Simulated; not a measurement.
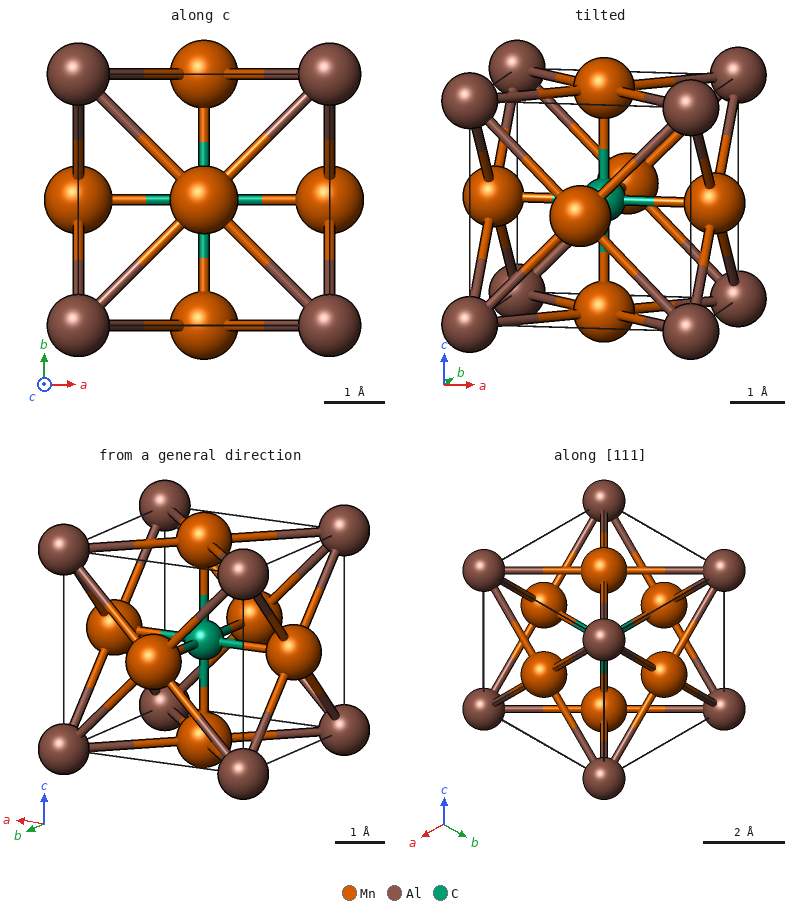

This ball-and-stick model is shown along the c axis, slightly off an axis, from a general direction and along [111]. Lines trace the edges of the conventional unit cell.

### Find the formula by counting the atoms in the cell.

Mn₃AlC. The cell holds 3 Mn, 1 Al, 1 C, counting shared atoms by their share.

### Which Bravais lattice does it have?

Primitive cubic.

### Determine the space group.

Pm-3m (No. 221), with Mn on 3c, Al on 1a and C on 1b.

### Which textbook structure type do you recognise?

Cubic antiperovskite.

### Does the bonding give isolated units, chains, sheets or a framework?

The bonds build a three-dimensional framework.

The cell started as a structure listed in the Materials Project. Earlier steps of the study may have refined or changed the cell and positions. The program was used for an electronic-structure calculation on it.

At this level of theory the cell isn't at rest (stretched, at -23 GPa), so its distances can differ from those at equilibrium, the more so the softer the solid.

Run time: the PBE single point behind this (5 atoms in its input) took 6.6 s of wall time on one thread (processor not recorded). Launch command: `dft run input.yaml --threads 1 --pin off --max-ram 1331MiB --backend cpu --events-out ev --progress --plain --runs-dir out`. The program was a development build.
